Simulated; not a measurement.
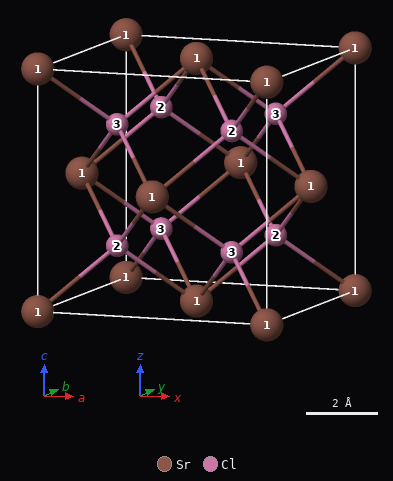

A scan of a crystal of SrCl2 (Fm-3m): the cell is strained equally along x and y and separately along z, with the atoms kept at their fractional coordinates. x, y and z are the Cartesian axes of the input. The picture shows the reference cell. The picture is a ball-and-stick view of the conventional cell (4 times the calculation's cell), seen slightly off an axis. Lengths and directions refer to the drawn axes.

Method: DFT LDA, scalar-relativistic, plane waves, PAW. Settings: plane-wave cutoff 420 eV; k-point mesh 6 × 6 × 6; occupations gaussian; smearing width 0.05 eV; no spin polarisation. Energies (free energies at the smearing named) are counted from the cell as listed in its source, which wasn't relaxed.

Input file:
```yaml
crystal:
  lattice:
    - [0.0, 3.4855, 3.4855]
    - [3.4855, 0.0, 3.4855]
    - [3.4855, 3.4855, 0.0]
  atoms:
    - { symbol: Sr, position: [0.0, 0.0, 0.0] }
    - { symbol: Cl, position: [0.25, 0.25, 0.25] }
    - { symbol: Cl, position: [0.75, 0.75, 0.75] }
basis:
  ecutwfc: 420
kpoints:
  mp_grid: { grid: [6, 6, 6] }
hamiltonian:
  xc: lda
scf:
  occupations: { method: gaussian, width: 0.05 }
output:
  forces: true
  stress: true
  eigenvalues: true
```

Run as
```bash
dft run input.yaml --threads 1 --pin off --max-ram 1228MiB --backend cpu --events-out ev --progress --plain --runs-dir out
```

**Predict the energy profile on a grid with rows −0.080, −0.040, 0.000, 0.040, 0.080 and columns −0.080, −0.040, 0.000, 0.040, 0.080 (strain along x and y; strain along z).**

Rows: strain along x and y; columns: strain along z; values in meV/atom.

|  | −0.080 | −0.040 | 0.000 | 0.040 | 0.080 |
| --- | --- | --- | --- | --- | --- |
| −0.080 | 110.3 | 58.8 | 36.7 | 38.9 | 61.4 |
| −0.040 | 19.3 | −10.1 | −13.5 | 4.0 | 38.6 |
| 0.000 | 4.0 | −9.7 | 0.0 | 28.0 | 70.7 |
| 0.040 | 44.5 | 41.4 | 59.7 | 94.4 | 142.1 |
| 0.080 | 125.7 | 129.1 | 152.6 | 191.1 | 241.3 |

In pairs of (strain along x and y; strain along z): the lowest computed point lies at (−0.040, 0.000) (−13.5 meV/atom), the highest at (0.080, 0.080) (241.3 meV/atom). The valley is tilted: raising the in-plane strain is made harder by raising the strain along z. Over the ranges scanned the energy rises more along the first axis, the in-plane strain. The pressure runs from −6.7 GPa at (0.080, 0.080) to 11.5 GPa at (−0.080, −0.080).

As a map, interpolated between the computed points (dots):

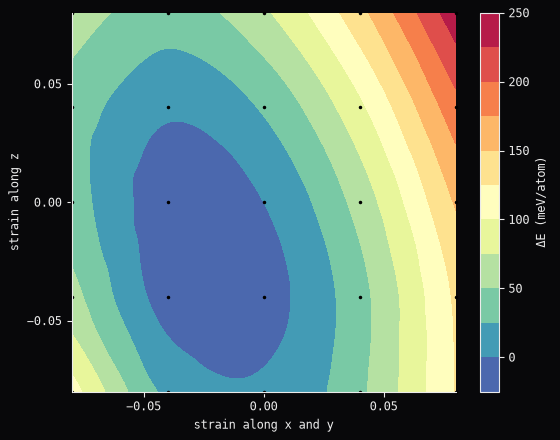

Cost: 25 of the runs behind this (LDA single point; inputs of 3 atoms) took 1.4 to 3.6 s of wall time each (median 2.9 s), on one thread (processor not recorded). The program was a development build.
